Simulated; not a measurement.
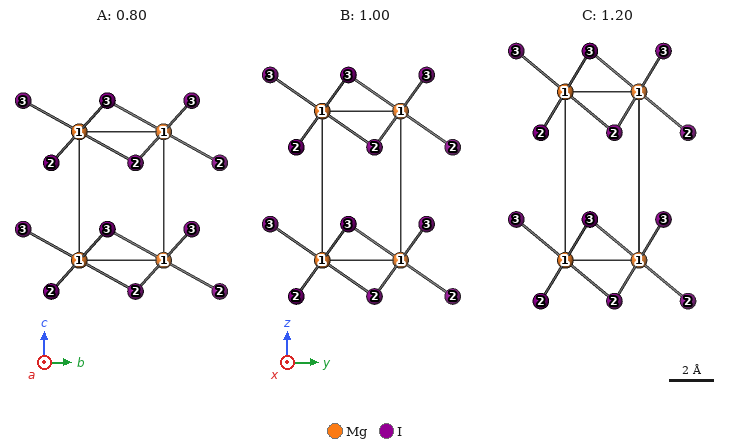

A scan of crystalline MgI$_{2}$ (P-3m1): the ratio of the cell's length along z to its lengths across, counted as 1 for the reference, is changed at fixed volume (a c/a path), with the atoms kept at their fractional coordinates. x, y and z are the Cartesian axes of the input. Style: ball-and-stick. Shown: the cell of the calculation, along the a axis.

All numbers below come from DFT LDA, scalar-relativistic, plane waves, PAW. (plane-wave cutoff 420 eV; k-point mesh 9 × 9 × 4; occupations gaussian; smearing width 0.05 eV; no spin polarisation). Energies (free energies at the smearing named) are counted from the cell as listed in its source, which wasn't relaxed.

Q: Rank the frames from lowest to highest energy.

A: Lowest first: B (the relative ratio 1.00, 0.0 meV/atom), C (the relative ratio 1.20, 71.5 meV/atom), A (the relative ratio 0.80, 90.4 meV/atom). Over the whole scan: the lowest computed point lies at the relative ratio 1.00 (0.0 meV/atom). The end points stand at 90.4 meV/atom (0.80) and 71.5 meV/atom (1.20). The unrelaxed reference is under a pressure of −1.4 GPa. The distortion keeps the space group P-3m1. At the relative ratio 0.80 the cell of the drawing goes a 4.154 → 4.474 Å, b 4.154 → 4.474 Å, c 6.862 → 5.913 Å.

Cost: 8 of the runs behind this (LDA single point; inputs of 3 atoms) needed 11 to 12 s of wall time each (median 11 s), on one thread (processor not recorded). The program was a development build.
